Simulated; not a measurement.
Single-point calculation, with input and output: MoSi2

- system: MoSi2 (18 atoms in the cell)
- method: DFT r2SCAN, scalar-relativistic, plane waves, PAW, no spin polarisation

The structure derives from a Materials Project entry. It belongs to a series of runs on one base structure; here: the relaxed cell repeated 2 times. Figures and captions count atoms from 1; the log counts them from 0 in places.

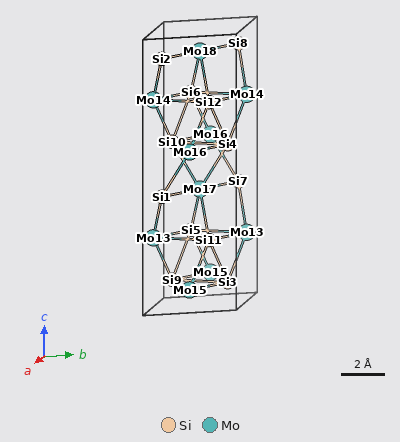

Fig. 1: The structure as given in the input (ball-and-stick view of the cell of the calculation, seen slightly off an axis; atoms are numbered from 1 in the order of the input). An atom can appear more than once, as a periodic image. Near neighbours in the periodic cell (some may lie outside the picture): Si has 5 Mo at 2.57 to 2.67 Å and 5 Si at 2.55 to 2.67 Å; Mo has 10 Si at 2.57 to 2.67 Å.

Key numbers:

| quantity | value |
| --- | --- |
| outcome | converged |
| space group (tolerance 0.01 Å) | P6₂22 (180) |
| electrons treated | 132 |
| free energy | −37482.3187 eV |
| Fermi energy | 16.746 eV |
| gap on the k-point mesh | 0.16 eV |
| pressure | 0.00 GPa |
| largest force (length of the vector) | 0.001 eV/Å |
| hardware | 2 threads of Intel Xeon @ 2.50GHz (Skylake/Cascade Lake), 32 GiB of memory available, shared host |
| wall time | 40 s (CPU time 78 s) |
| peak memory | 1.2 GiB |

Input:
```yaml
crystal:
  lattice:
    - [-4.5839769341, 0.0, 0.0]
    - [2.2919884671, -3.9698404753, 0.0]
    - [0.0, 0.0, 13.1536827382]
  atoms:
    - { symbol: Si, position: [0.836139628, 0.163860372, 0.4166666667] }
    - { symbol: Si, position: [0.836139628, 0.163860372, 0.9166666667] }
    - { symbol: Si, position: [0.672279256, 0.836139628, 0.0833333333] }
    - { symbol: Si, position: [0.672279256, 0.836139628, 0.5833333333] }
    - { symbol: Si, position: [0.163860372, 0.327720744, 0.25] }
    - { symbol: Si, position: [0.163860372, 0.327720744, 0.75] }
    - { symbol: Si, position: [0.163860372, 0.836139628, 0.4166666667] }
    - { symbol: Si, position: [0.163860372, 0.836139628, 0.9166666667] }
    - { symbol: Si, position: [0.327720744, 0.163860372, 0.0833333333] }
    - { symbol: Si, position: [0.327720744, 0.163860372, 0.5833333333] }
    - { symbol: Si, position: [0.836139628, 0.672279256, 0.25] }
    - { symbol: Si, position: [0.836139628, 0.672279256, 0.75] }
    - { symbol: Mo, position: [0.5, 0.0, 0.25] }
    - { symbol: Mo, position: [0.5, 0.0, 0.75] }
    - { symbol: Mo, position: [0.0, 0.5, 0.0833333333] }
    - { symbol: Mo, position: [0.0, 0.5, 0.5833333333] }
    - { symbol: Mo, position: [0.5, 0.5, 0.4166666667] }
    - { symbol: Mo, position: [0.5, 0.5, 0.9166666667] }
basis:
  ecutwfc: 500
kpoints:
  mp_grid: { grid: [8, 8, 3] }
hamiltonian:
  xc: r2scan
scf:
  occupations: { method: gaussian, width: 0.03 }
output:
  forces: true
  stress: true
  eigenvalues: true
  write_density: true
  write_potential: true
  elf: true
  volumetric_format: npy
```

Run as:
```bash
dft run input.yaml --threads 2 --pin off --max-ram 5120MiB --backend cpu --events-out ev --progress --plain --runs-dir out
```

Log:
```
Engine: dft, x86_64-unknown-linux-gnu
Pseudopotentials: kind: paw
Pseudopotential: Si, paw, valence charge 4, recommended cutoff 500 eV (meta_gga), Si.paw
Pseudopotential: Mo, paw, valence charge 14, recommended cutoff 500 eV (meta_gga), Mo.paw
Functional definition: r2SCAN
  parameter k0 = 0.174
  parameter k1 = 0.065
  parameter a1 = 4.9479
  exchange = r2scan_x(k0 = k0, k1 = k1, a1 = a1)
  correlation = r2scan_c
Crystal: 18 atoms, lattice volume = 239.366 Å³
Basis set: ecut = 500 eV, 6149 PW (Γ), exchange–correlation on 144×144×384 points (64 copies of the dense FFT grid, shifted against one another)
Bands: 84, of which v1, the nominal top of the filled ones, is band 66 counted from 1 (65 counted from 0)
Symmetry: 24 space group operations
Space group: P6222 (ITA 180), of the structure as read, at distance tolerance 6.2e-5 Å
k-points: 20 of 192 (time reversal used)
Non-local potential: Si, projectors of the file, l = 0: 2, l = 1: 2, l = 2: 2
Non-local potential: Mo, projectors of the file, l = 0: 3, l = 1: 2, l = 2: 2, l = 3: 1
PAW form: soft (Blöchl's): semilocal exchange-correlation on the pseudo side does not see the compensation charge
PAW frozen core: Si, regenerated for the run's functional (the file was generated under x = pbe(κ = 0.804, μ = 0.2195149727645171), c = pbe(β = 0.06672455060314922))
PAW frozen core: Mo, regenerated for the run's functional (the file was generated under x = pbe(κ = 0.804, μ = 0.2195149727645171), c = pbe(β = 0.06672455060314922))
PAW one-centre angular grid: Si, 302 points (default); XC on 160 Gauss nodes
PAW one-centre angular grid: Mo, 590 points (default); XC on 160 Gauss nodes
Initial density: superposition of atomic densities (neutral atoms: chi_scale 0, normalization atom), corrected by the library's trained network
Initial wavefunctions: pseudopotential atomic-orbital guess
Functional: x = r2scan, c = r2scan; τ floored in thin density (d = 2e-4 eV/Å³)
SCF iter   1: F=—  HF=-37482.089893 eV  |F-HF|=—  |Δ(HF+E_count)|=         —  Δρ=9.62e-3  dr2=1.64e-1  dr2_τ=2.04e-1  ethr=1.77e-3  ⟨swp⟩=6.8  Hψ=7159  notcnv=0  defer=11
preconditioner: auto → Resta (q_TF=auto, 2.471 Å⁻¹)  ε∞=9.2  [insulator: Δε(μ)=0.130 eV  Ē_g=7.694 eV  σ=0.030 eV  W_gap=1.00  n_scr=52 (ndim 8)  ℏωp=22.0 eV  f_vac=0.000  D(μ)=0.01/eV (n_scr^D=0)  ε∞_Penn≈9.2]
SCF iter   2: F=—  HF=-37482.314620 eV  |F-HF|=—  |Δ(HF+E_count)|=   2.25e-1  Δρ=6.03e-3  dr2=5.00e-2  dr2_τ=2.69e-3  ethr=1.24e-4  ⟨swp⟩=2.2  Hψ=2938  notcnv=0  defer=216
SCF iter   3: F=—  HF=-37482.320473 eV  |F-HF|=—  |Δ(HF+E_count)|=   5.85e-3  Δρ=1.85e-3  dr2=1.27e-2  dr2_τ=3.36e-3  ethr=3.79e-5  ⟨swp⟩=2.0  Hψ=2766  notcnv=0  defer=216
SCF iter   4: F=—  HF=-37482.318704 eV  |F-HF|=—  |Δ(HF+E_count)|=   1.77e-3  Δρ=3.32e-4  dr2=1.05e-4  dr2_τ=1.48e-5  ethr=9.61e-6  ⟨swp⟩=2.0  Hψ=2157  notcnv=0  defer=216
SCF iter   5: F=—  HF=-37482.318731 eV  |F-HF|=—  |Δ(HF+E_count)|=   2.71e-5  Δρ=9.27e-5  dr2=1.62e-5  dr2_τ=8.94e-7  ethr=7.98e-8  ⟨swp⟩=2.0  Hψ=2624  notcnv=0  defer=216
SCF iter   6: F=—  HF=-37482.318734 eV  |F-HF|=—  |Δ(HF+E_count)|=   3.65e-6  Δρ=1.88e-5  dr2=7.93e-7  dr2_τ=5.42e-8  ethr=1.23e-8  ⟨swp⟩=2.0  Hψ=2325  notcnv=0  defer=216
SCF iter   7: F=-37482.318735 eV  HF=-37482.318735 eV  |F-HF|=2.85e-8  |Δ(HF+E_count)|=   4.92e-7  Δρ=3.54e-6  dr2=1.83e-8  dr2_τ=7.32e-10  ethr=7.58e-11  ⟨swp⟩=15.9  Hψ=12406  notcnv=0
SCF 1 converged in 7 iterations: F = -37482.318735 eV  dr2 = 1.83e-8
  greatest PAW one-centre occupation: 0.997 electrons in one spin orbital (limit 2), on the Mo atom at site 17 (counted from 0), in its partial waves of l = 0
```

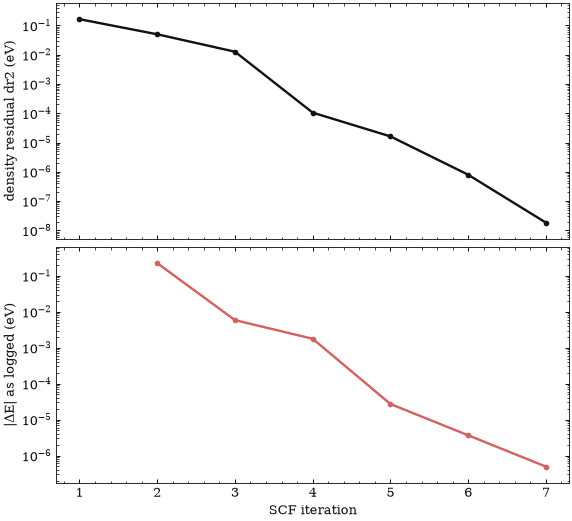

Fig. 2: Convergence of the self-consistent field: density residual dr2 and size of the energy change against the SCF iteration. The residual falls at every step.

```
SCF converged after 7 iterations
Free energy (F): -37482.318735 eV
Harris-Foulkes:  -37482.318735 eV  (|F-HF|=2.85e-8)
Internal energy: -37482.318734 eV  (E = F + TS)
E sigma→0 (E₀):  -37482.318735 eV
Entropy (-TS):   -0.000001 eV (-0.000 meV/atom)
Fermi energy:    16.746369 eV
--- Per-component energies (eV) ---
  E_band       = -342.811947
  E_kinetic    = 3188.699194
  E_local      = -6822.192622  (includes V_loc(G=0)·N_el)
  E_nonlocal   = 1142.434560
  E_hartree    = 2549.347539
  E_xc         = -1717.090469
  E_vxc        = -2180.667408  (∫ρ·V_xc dr)
  E_paw        = -25538.332546  (= ΣΔE_a)
  E_vpaw       = -899.379789  (= ΣTr[D̂ρ^β])
  E_aug_tail   = 0.000119  (compensation charges beyond the density's cutoff)
  E_vtau       = 129.593965  (kinetic-family band-sum trace: ∫τ·v_τ [+ j·A + Jᵃ·Aᵃ] dr)
  E_ewald      = -10282.940090
  E_core_change = -2.244418  (= ΣΔE_core)
  E_smearing   = -0.000001  (= −TS)
  E_closure    = -0.000000  (closes the sum)
  Σ components = -37482.318735   (vs F -37482.318735, Δ=0.00e0)
--- Forces (eV/Å), atoms counted from 1 ---
  atom   1  Si    -0.00047780     0.00027586    -0.00000000
  atom   2  Si    -0.00047780     0.00027586    -0.00000000
  atom   3  Si    -0.00047780    -0.00027586     0.00000000
  atom   4  Si    -0.00047780    -0.00027586     0.00000000
  atom   5  Si    -0.00000000     0.00055171     0.00000000
  atom   6  Si    -0.00000000     0.00055171     0.00000000
  atom   7  Si     0.00047780    -0.00027586    -0.00000000
  atom   8  Si     0.00047780    -0.00027586    -0.00000000
  atom   9  Si     0.00047780     0.00027586     0.00000000
  atom  10  Si     0.00047780     0.00027586     0.00000000
  atom  11  Si     0.00000000    -0.00055171    -0.00000000
  atom  12  Si     0.00000000    -0.00055171     0.00000000
  atom  13  Mo     0.00000000    -0.00000000    -0.00000000
  atom  14  Mo     0.00000000     0.00000000    -0.00000000
  atom  15  Mo    -0.00000000     0.00000000    -0.00000000
  atom  16  Mo    -0.00000000    -0.00000000    -0.00000000
  atom  17  Mo     0.00000000     0.00000000     0.00000000
  atom  18  Mo     0.00000000     0.00000000     0.00000000
  max |Σ_I F_I| component: 7.48e-17 eV/Å
--- Stress (GPa, compression-positive) ---
        0.000826       0.000000      -0.000000
        0.000000       0.000826      -0.000000
        0.000000       0.000000      -0.000213
  P = ⅓ Tr σ = 0.0005 GPa (0.005 kbar)
--- Band table (eV; the first three rows and the last of 20) ---
  k-point 0: bands = ["-46.3962", "-46.3848", "-46.3848", "-46.3621", "-46.3621", "-46.3508", "-19.9717", "-19.9181", "-19.9179", "-19.9163", "-19.9163", "-19.9016", "-19.9016", "-19.8912", "-19.8912", "-19.8088", "-19.8088", "-19.8064", "-19.7955", "-19.7955", "-19.7476", "-19.7476", "-19.7298", "-19.7049", "1.8393", "2.7821", "2.7821", "5.1128", "5.1128", "7.1688", "8.9074", "8.9399", "9.5633", "9.5633", "9.6840", "9.6840", "9.8465", "10.3855", "10.3855", "10.6121", "10.6121", "11.2385", "11.2385", "11.2386", "11.2389", "11.4475", "11.4475", "11.7776", "12.8038", "12.8038", "12.8645", "12.9353", "12.9353", "13.0680", "13.2986", "13.2986", "13.4932", "13.4932", "13.7558", "14.1944", "14.1944", "14.3943", "14.4182", "15.8124", "15.9148", "15.9148", "18.7113", "18.9005", "19.1866", "19.2235", "19.2235", "19.2605", "19.2605", "19.3892", "19.4324", "19.4620", "19.4620", "19.4797", "19.6058", "19.6058", "19.6401", "19.6401", "19.9044", "19.9044"]
  k-point 1: bands = ["-46.3948", "-46.3908", "-46.3773", "-46.3694", "-46.3561", "-46.3522", "-19.9652", "-19.9461", "-19.9159", "-19.9138", "-19.9101", "-19.9029", "-19.8927", "-19.8874", "-19.8783", "-19.8364", "-19.8102", "-19.8077", "-19.7964", "-19.7735", "-19.7610", "-19.7380", "-19.7252", "-19.7102", "1.9480", "2.2682", "3.4591", "4.2550", "5.9698", "6.7501", "9.0265", "9.2693", "9.3831", "9.5458", "9.6049", "9.9109", "9.9701", "10.0976", "10.6391", "10.7309", "10.7773", "10.8656", "11.0062", "11.0517", "11.2520", "11.2741", "11.3330", "11.5259", "12.8789", "13.0714", "13.0736", "13.0741", "13.0937", "13.1755", "13.2231", "13.5258", "13.5744", "13.5921", "13.8827", "13.8872", "14.2438", "14.4087", "14.4548", "14.8138", "16.0398", "16.3118", "18.9140", "18.9142", "18.9944", "19.0148", "19.0996", "19.2705", "19.3339", "19.3951", "19.4059", "19.4071", "19.4141", "19.4194", "19.4919", "19.5930", "19.6250", "19.6907", "19.7544", "19.8490"]
  k-point 2: bands = ["-46.3950", "-46.3847", "-46.3836", "-46.3632", "-46.3621", "-46.3520", "-19.9716", "-19.9416", "-19.9245", "-19.9223", "-19.9059", "-19.8983", "-19.8964", "-19.8940", "-19.8908", "-19.8228", "-19.8198", "-19.8050", "-19.7818", "-19.7783", "-19.7534", "-19.7499", "-19.7218", "-19.7046", "2.0070", "2.9380", "2.9391", "5.2195", "5.2463", "7.2845", "8.2147", "8.3483", "8.5336", "9.0466", "9.4649", "9.5687", "9.9312", "10.2745", "10.3142", "10.7629", "11.0952", "11.2917", "11.3481", "11.5077", "11.6873", "12.1496", "12.2037", "12.3708", "12.5753", "12.8745", "12.9415", "12.9830", "13.0530", "13.0721", "13.1023", "13.3819", "13.4258", "13.4881", "13.7849", "13.9289", "14.0588", "14.1531", "14.2392", "15.7596", "15.8598", "15.9688", "18.2459", "18.2769", "18.3936", "18.4082", "18.6091", "18.8266", "18.8713", "18.9299", "19.0262", "19.2305", "19.2566", "19.2947", "19.6205", "19.6546", "19.6998", "19.7408", "19.8693", "19.9398"]
  k-point 19: bands = ["-46.3836", "-46.3822", "-46.3746", "-46.3717", "-46.3641", "-46.3626", "-19.9776", "-19.9697", "-19.9618", "-19.9505", "-19.9385", "-19.9286", "-19.9020", "-19.8870", "-19.8417", "-19.8397", "-19.8293", "-19.8193", "-19.7818", "-19.7753", "-19.7284", "-19.7182", "-19.7101", "-19.6996", "4.3235", "4.5574", "5.0338", "5.2014", "5.4175", "5.5873", "6.1921", "6.5139", "7.2334", "7.8625", "8.2577", "8.2619", "9.1884", "9.4695", "9.4973", "10.0279", "10.6613", "10.9562", "11.8035", "12.0705", "12.4010", "12.6497", "12.6581", "12.9332", "12.9754", "13.0143", "13.2406", "13.3123", "13.3787", "13.4310", "13.4588", "13.6604", "13.9135", "14.2407", "14.2478", "14.6112", "15.1918", "15.3675", "15.3902", "15.5959", "15.8062", "16.0425", "17.3866", "17.4312", "17.5025", "17.6294", "18.2044", "18.2372", "18.3838", "18.5109", "18.5402", "18.6086", "18.9259", "19.0167", "19.0551", "19.1540", "19.5512", "19.9291", "20.0388", "20.0631"]
```

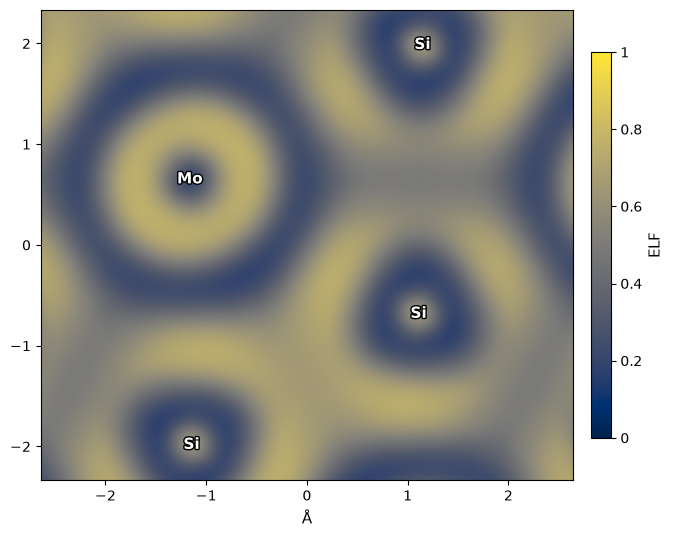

Fig. 3: ELF on the (001) plane of the calculation cell. Atoms in the plane: Si and Mo. Si–Si (2.60 Å): the ELF peaks at about 0.70 between the atoms. Si–Mo (2.64 Å): the ELF is about 0.40 at the midpoint. Si–Si (2.67 Å): the ELF is about 0.50 at the midpoint. The strong features right at Mo lie inside the PAW spheres (semicore, d or f shells) and say nothing about bonding. The plotted fields are those of the smooth pseudo-waves, so they aren't physical inside the PAW spheres.

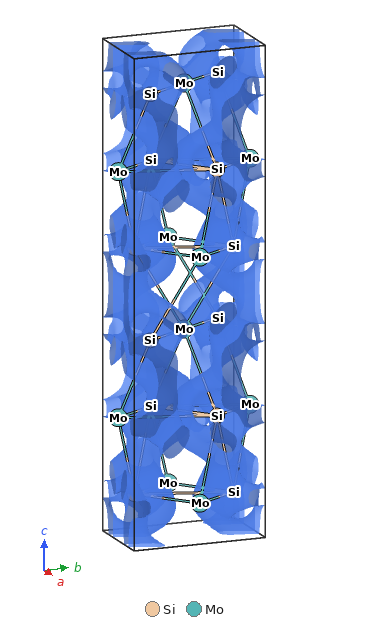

Fig. 4: Isosurface of the ELF at 0.6 (blue), seen slightly off an axis. Only the valence region is drawn (cores and ρ < 0.01 e/Å³ removed). Sticks mark near contacts. The outline is the calculation cell. Along the contacts the grid gives the following. Si–Si (2.55 Å): the ELF peaks at about 0.70 between the atoms. Si–Mo (2.57 Å): the ELF is about 0.40 at the midpoint.
